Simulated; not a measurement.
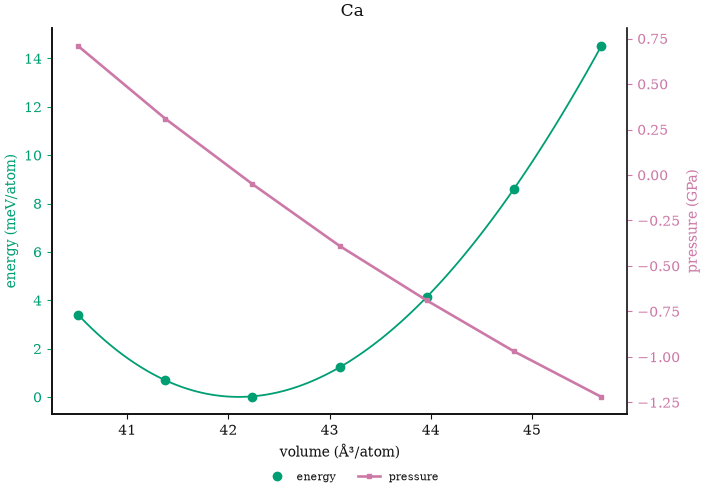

The figure shows the energy and pressure against volume for Ca, space group Immm (No. 71).

The given structure:
```
Ca
1.0
    -2.09649    2.10173    2.44535
     2.09649   -2.10173    2.44535
     2.09649    2.10173   -2.44535
Ca
1
Direct
  0.50000 0.50000 0.00000
```

How it was computed, with an electronic-structure code: plane-wave DFT, no spin polarisation; energies at scaled volumes of the given cell, shape and fractions fixed, counted from the fit's minimum, third-order Birch-Murnaghan fit. Level: PBE.

k mesh 9×9×9; occupations Fermi–Dirac; smearing width 0.05 eV; potentials built-in PAW; wave cutoff 420 eV; density cutoff 1680 eV.

**Give the fitted equation-of-state parameters.**

A third-order Birch–Murnaghan fit gives V0 = 42.10 Å³/atom, B0 = 17.2 GPa and B′ = 3.4.

**What does the pressure do across the range?**

It falls from 0.71 GPa at volume 40.51 Å³/atom to −1.22 GPa at 45.69 Å³/atom, and changes sign near 42.12 Å³/atom.

Keep in mind: shape and atomic fractions are frozen while scaling, which makes layered, chain and framework solids too stiff.

The computed values:

```
volume (Å³/atom)  energy (meV/atom)  pressure (GPa)
           40.51               3.41            0.71
           41.38               0.69            0.31
           42.24               0.02           -0.05
           43.10               1.23           -0.39
           43.96               4.14           -0.69
           44.82               8.62           -0.97
           45.69              14.52           -1.22
```

Cost: the PBE equation of state behind this took 8.6 s (wall time) on 2 threads of Arm Neoverse V2. The host was shared with other jobs. The program was a development build.
